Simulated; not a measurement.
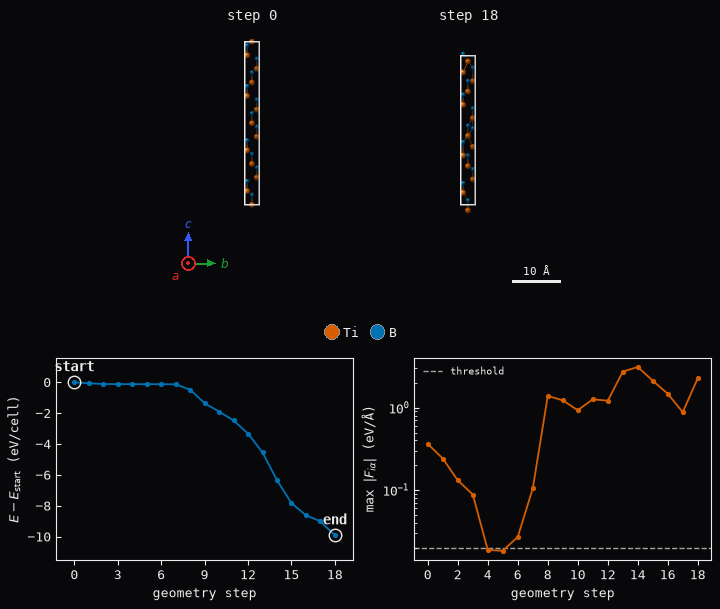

First and last geometry of a relaxation of an interface cell of composition TiB, with the history of the run. A ball-and-stick model of the cell of the calculation (origin shifted), seen along the a axis.

Case: symmetric tilt boundary Sigma 3 (1 1 1), mirror between the next planes, shift [0, 0], species swapped.

These are results of DFT PBE, scalar-relativistic, plane waves, PAW, not measurements. (plane-wave cutoff 420 eV; k-point mesh 12 × 12 × 1; occupations gaussian; smearing width 0.1 eV; no spin polarisation; cell relaxed at fixed a, b, alpha, beta, gamma; force threshold 0.02 eV/Å; at most 60 steps)

Question: Did the run converge, and what did it change?

Answer: The run was cut off at its time limit before the relaxation converged, so the last structure is only a point on the way. The largest moves relative to the cell, 1.20 Å, are those of Ti atoms. By element the largest moves are Ti 1.20 Å, B 1.08 Å. Cell: a = b unchanged at 3.507 Å, c 34.361 → 31.421 Å (−8.6 %). Volume −8.6 %. Some distances before and after: B–Ti 2.148 → 3.927 Å, B–Ti 4.112 → 2.388 Å, B–Ti 3.585 → 2.097 Å, B–B 3.512 → 2.105 Å. New near contacts form: B–Ti (3.57 → 2.10 Å), B–Ti (3.59 → 2.10 Å), B–Ti (4.11 → 2.39 Å), Ti–Ti (3.51 → 2.73 Å). Near contacts open: B–Ti (2.15 → 3.93 Å). Among the angles between lasting bonds that change: Ti–B–Ti 109.5° → 62.7°, Ti–B–Ti 109.5° → 85.3°, B–Ti–B 109.5° → 85.3°. Over 18 geometry steps the energy falls by 9.921 eV per cell of the calculation. The largest force component goes from 0.36 to 2.3 eV/Å. The pressure goes from −0.24 to −3.84 GPa. Cost: 27 min on 2 threads of Arm Neoverse V1, with other jobs on the host, peak memory 1.3 GiB.

```json
{"step": "0", "E − E(0), meV/atom": "0.00", "largest force component, eV/Å": "0.3630", "pressure, GPa": "-0.24", "volume, Å³/atom": "15.250"}
{"step": "1", "E − E(0), meV/atom": "-2.65", "largest force component, eV/Å": "0.2417", "pressure, GPa": "0.35", "volume, Å³/atom": "15.157"}
{"step": "2", "E − E(0), meV/atom": "-4.71", "largest force component, eV/Å": "0.1313", "pressure, GPa": "1.55", "volume, Å³/atom": "14.974"}
{"step": "3", "E − E(0), meV/atom": "-5.00", "largest force component, eV/Å": "0.0882", "pressure, GPa": "2.07", "volume, Å³/atom": "14.895"}
{"step": "4", "E − E(0), meV/atom": "-5.10", "largest force component, eV/Å": "0.0187", "pressure, GPa": "2.25", "volume, Å³/atom": "14.867"}
{"step": "5", "E − E(0), meV/atom": "-5.14", "largest force component, eV/Å": "0.0183", "pressure, GPa": "2.48", "volume, Å³/atom": "14.832"}
{"step": "6", "E − E(0), meV/atom": "-5.22", "largest force component, eV/Å": "0.0270", "pressure, GPa": "2.83", "volume, Å³/atom": "14.778"}
{"step": "7", "E − E(0), meV/atom": "-5.51", "largest force component, eV/Å": "0.1048", "pressure, GPa": "3.41", "volume, Å³/atom": "14.690"}
{"step": "8", "E − E(0), meV/atom": "-20.06", "largest force component, eV/Å": "1.3907", "pressure, GPa": "5.86", "volume, Å³/atom": "14.307"}
{"step": "9", "E − E(0), meV/atom": "-56.56", "largest force component, eV/Å": "1.2289", "pressure, GPa": "6.73", "volume, Å³/atom": "14.035"}
{"step": "10", "E − E(0), meV/atom": "-79.30", "largest force component, eV/Å": "0.9315", "pressure, GPa": "6.84", "volume, Å³/atom": "13.871"}
{"step": "11", "E − E(0), meV/atom": "-103.00", "largest force component, eV/Å": "1.2652", "pressure, GPa": "4.63", "volume, Å³/atom": "13.928"}
{"step": "12", "E − E(0), meV/atom": "-138.63", "largest force component, eV/Å": "1.2151", "pressure, GPa": "3.41", "volume, Å³/atom": "13.918"}
{"step": "13", "E − E(0), meV/atom": "-189.48", "largest force component, eV/Å": "2.7364", "pressure, GPa": "1.86", "volume, Å³/atom": "13.978"}
{"step": "14", "E − E(0), meV/atom": "-264.36", "largest force component, eV/Å": "3.1258", "pressure, GPa": "0.20", "volume, Å³/atom": "14.017"}
{"step": "15", "E − E(0), meV/atom": "-326.29", "largest force component, eV/Å": "2.1269", "pressure, GPa": "-1.53", "volume, Å³/atom": "14.040"}
{"step": "16", "E − E(0), meV/atom": "-358.95", "largest force component, eV/Å": "1.4775", "pressure, GPa": "-2.80", "volume, Å³/atom": "14.076"}
{"step": "17", "E − E(0), meV/atom": "-375.22", "largest force component, eV/Å": "0.8825", "pressure, GPa": "-4.55", "volume, Å³/atom": "14.146"}
{"step": "18", "E − E(0), meV/atom": "-413.36", "largest force component, eV/Å": "2.2792", "pressure, GPa": "-3.84", "volume, Å³/atom": "13.945"}
```
